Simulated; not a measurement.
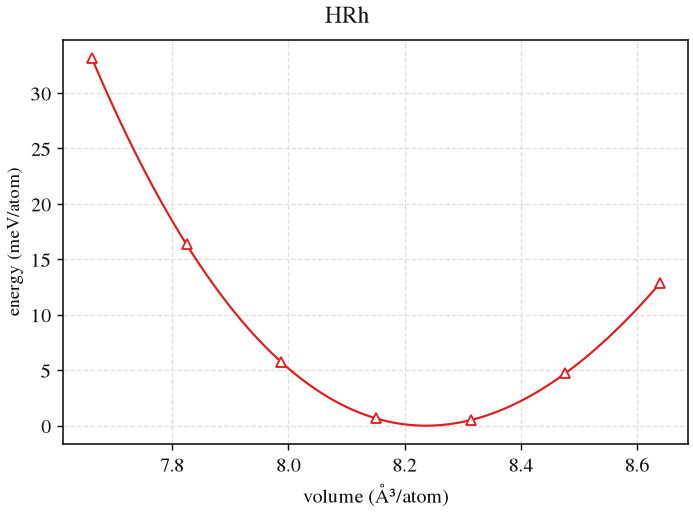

Plotted: energy against volume for HRh, space group Fm-3m (No. 225).

Cell as given: a = 2.846 Å, b = 2.846 Å, c = 2.846 Å, α = 60.00°, β = 60.00°, γ = 60.00°; 2 atoms.

Calculation: plane-wave DFT, no spin polarisation; energies at scaled volumes of the given cell, shape and fractions fixed, counted from the fit's minimum, third-order Birch-Murnaghan fit. Level: PBE.

k mesh 11×11×11; occupations Fermi–Dirac; smearing width 0.05 eV; potentials built-in PAW; wave cutoff 420 eV; density cutoff 1680 eV.

This calculation gives: equilibrium volume 8.24 Å³/atom and bulk modulus 230 GPa.

Now Rh is replaced by Cs on all its sites, which gives CsH in the same structure. The second calculation uses k mesh 7×7×7. What happens?

The equilibrium volume rises from 8.24 to 33.31 Å³/atom (+304 %) and the bulk modulus falls from 230 to 9 GPa (−96 %).

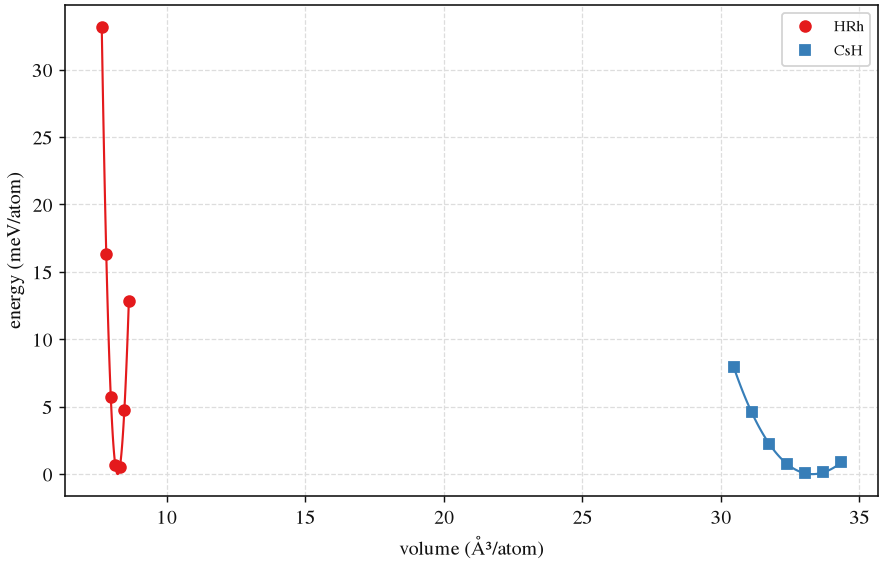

The two results together.

V0 and the bulk modulus come from third-order Birch–Murnaghan fits.

Timing: of two timed runs behind this (PBE equation of state; inputs of 2 atoms), the shorter needed 4 s of wall time and the longer 4.9 s, on 2 threads of Arm Neoverse V1. The hosts were shared with other jobs. The program was a development build.
